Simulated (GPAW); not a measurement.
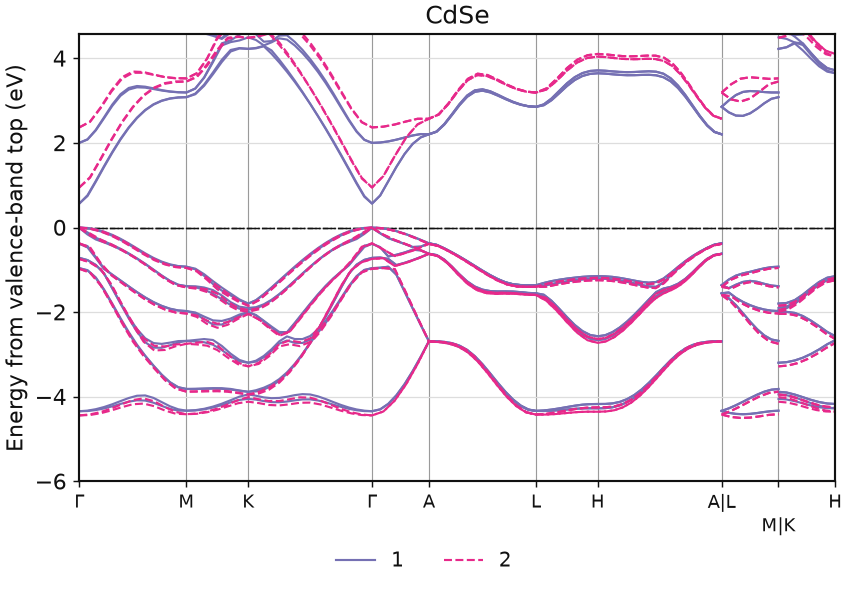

Band structures of wurtzite CdSe, space group P6_3mc, 4 atoms in the cell (a = 4.300 Å, c = 7.020 Å (hexagonal axes)), by two methods on the same cell. Each is counted from its own valence-band top.

**Which curve is which? The methods: SCAN+SOC, optPBE-vdW+SOC.**

1 is optPBE-vdW+SOC; 2 is SCAN+SOC. optPBE-vdW+SOC gives a gap of 0.57 eV along the path and SCAN+SOC gives a gap of 0.95 eV along the path.

Settings. optPBE-vdW+SOC: GPAW PAW data sets (gpaw-data 1.2.1), spin-orbit coupling, no magnetisation, 5×5×3 k mesh, 600 eV cutoff, Fermi-Dirac smearing of 0.05 eV (GPAW). SCAN+SOC: GPAW PAW data sets (gpaw-data 1.2.1), spin-orbit coupling, no magnetisation, 5×5×3 k mesh, 600 eV cutoff, Fermi-Dirac smearing of 0.05 eV (GPAW 26.7.0).

Spin-orbit coupling was added after a scalar SCF, so levels and gaps hold it while energy, forces, pressure and moments don't. This program's spin-orbit splittings come out too wide for heavy elements. The PAW data sets were made with another functional. LDA, GGA and most meta-GGA functionals understate gaps.

Wall time of the runs with 4 atoms in the input: optPBE-vdW band structure, 2.9 min on one thread of Arm Neoverse V2; SCAN band structure, 3.5 min on one thread of Intel Xeon 6975P-C (Granite Rapids). Each time covers all that its run computed. The hosts were shared, so the times are rough.
